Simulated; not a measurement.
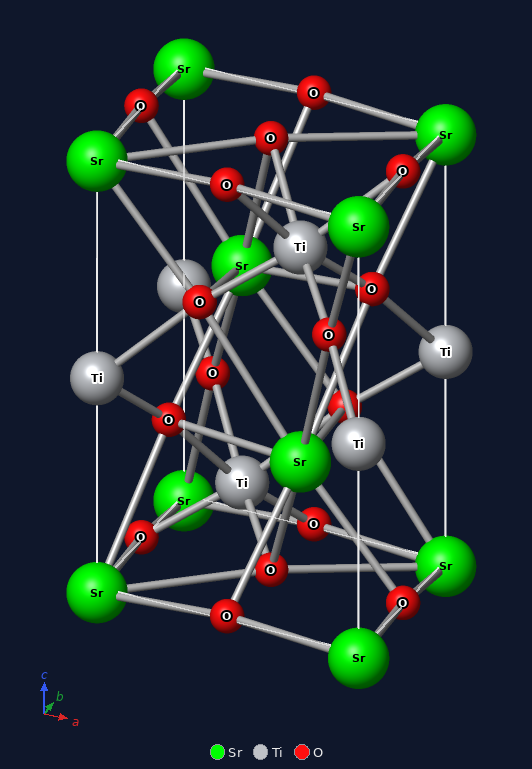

The figure gives a ball-and-stick picture of the atoms, viewed slightly off an axis. Atoms at the boundary of the conventional unit cell (the box) are drawn once for each face, edge or corner they touch. Cell: a = 5.576 Å, b = 5.576 Å, c = 6.870 Å, α = 90.00°, β = 90.00°, γ = 120.00°.

What can be read from this drawing?

- Composition: SrTiO3.
- The symmetry is that of R3m (No. 160), on a rhombohedral (trigonal R) lattice.
- One cell contains 3 Sr, 3 Ti, 9 O, 15 atoms in all.
- Sr is linked to twelve O at about 2.7 to 2.9 Å. The neighbours of Ti are six O in a distorted octahedral arrangement at about 1.9 to 2.1 Å. The coordination shell of O holds four Sr and two Ti in a distorted octahedral arrangement (about 2.7 to 2.9 Å to Sr, 1.9 to 2.1 Å to Ti).
- The bonds build a three-dimensional framework.

The initial geometry was a structure as deposited in the Crystallography Open Database. Earlier steps of the study may have refined or changed the cell and positions. It was run through an electronic-structure code as a DFT input.

The PBE single point behind this (5 atoms in its input) needed 5.7 s of wall time on one thread of Intel Xeon at 2.7 GHz, with a peak memory of 0.38 GiB. The command was `dft run input.yaml --threads 1 --pin off --max-ram 2560MiB --backend cpu --events-out ev --progress --plain --runs-dir out`. The host was shared, and the program was a development build.
